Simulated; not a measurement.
## Electronic structure of Rb₂TeBr₆ in real space

Input file:

```
crystal:
  lattice:
    - [0.0, 5.3576092999, 5.3576092999]
    - [5.3576092999, 0.0, 5.3576092999]
    - [5.3576092999, 5.3576092999, 0.0]
  atoms:
    - { symbol: Rb, position: [0.75, 0.75, 0.75] }
    - { symbol: Rb, position: [0.25, 0.25, 0.25] }
    - { symbol: Te, position: [0.0, 0.0, 0.0] }
    - { symbol: Br, position: [0.7478914782, 0.2521085218, 0.7478914782] }
    - { symbol: Br, position: [0.2521085218, 0.2521085218, 0.7478914782] }
    - { symbol: Br, position: [0.7478914782, 0.7478914782, 0.2521085218] }
    - { symbol: Br, position: [0.2521085218, 0.7478914782, 0.2521085218] }
    - { symbol: Br, position: [0.2521085218, 0.7478914782, 0.7478914782] }
    - { symbol: Br, position: [0.7478914782, 0.2521085218, 0.2521085218] }
basis:
  ecutwfc: 420
kpoints:
  mp_grid: { grid: [6, 6, 6] }
hamiltonian:
  xc: pbesol
scf:
  occupations: { method: gaussian, width: 0.05 }
output:
  forces: true
  stress: true
  eigenvalues: true
  write_density: true
  write_potential: true
  elf: true
  volumetric_format: npy
```

Run with:

```sh
dft run input.yaml --threads 2 --pin off --max-ram 5120MiB --backend cpu --events-out ev --progress --plain --runs-dir out
```

Below, planes, directions and counts refer to the conventional cell (a = 10.72 Å, b = 10.72 Å, c = 10.72 Å, α = 90.00°, β = 90.00°, γ = 90.00°).

Space group Fm-3m; a cell that goes back to a database of computed crystals (as listed there, or changed since), not necessarily the ambient phase.

Theory: DFT PBEsol, scalar-relativistic, plane waves, PAW.

In a PAW calculation such maps are meaningful between the atoms, not at the nuclei.

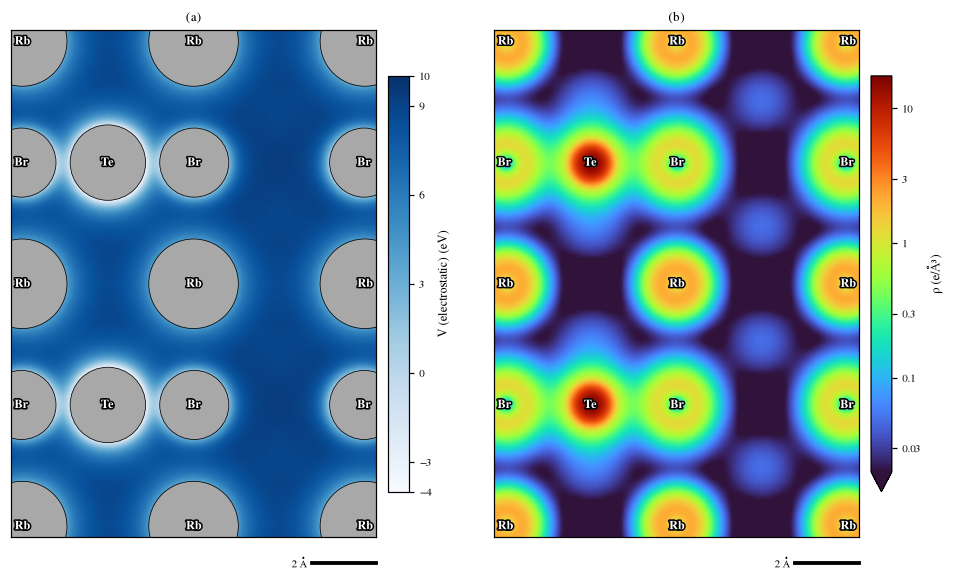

Figure 1. (a) electrostatic potential (local pseudopotential plus Hartree) felt by an electron; (b) valence electron density on the (110) plane of the conventional cell. Grey discs cover the atomic cores in the potential map.

Question: Describe what can be read from this map.

Answer: The section cuts through Rb, Te and Br sites.
Te–Br (2.70 Å): the density is about 0.42 e/Å³ at the midpoint.
Rb–Br (3.79 Å): ρ at the midpoint is about 0.04 e/Å³.
Between the atoms the lowest density in this plane is 0.007 e/Å³.
Outside the cores the potential energy rises away from the atoms and is highest about 2.6 Å from the nearest atoms; its zero is arbitrary.

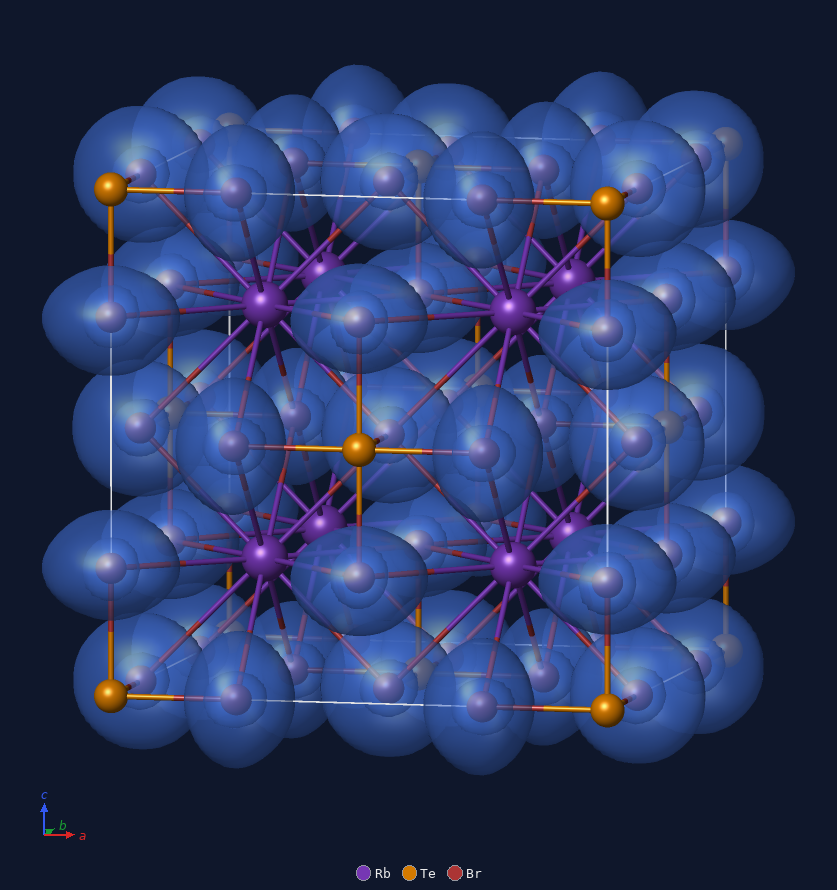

Figure 2. Isosurface of the ELF at 0.7 (blue), seen slightly off an axis. Core shells and regions of very low density are left out. Sticks mark near contacts.

Question: Where are the electrons localised?

Answer: At this value the surface marks out 24 regions wrapped around Br (the valence shell of each), counted in one cell of 36 atoms. Regions shared between cells count once.


Te–Br (2.70 Å): the ELF peaks at about 0.80 between the atoms. Rb–Br (3.79 Å): the ELF is about 0.05 at the midpoint; a largely ionic contact.

Question: Metal or insulator at this level of theory?

Answer: It is gapped, with a Kohn–Sham gap of 1.8 eV at the computed k-points, an upper bound to the gap of this method.

Run time: a run of the PBEsol single point behind this (9 atoms in its input) took 3.9 s on 2 threads of AMD EPYC 9R45 (Zen 5), with a peak memory of 0.69 GiB. The host was shared, so the time is rough. The program was a development build.
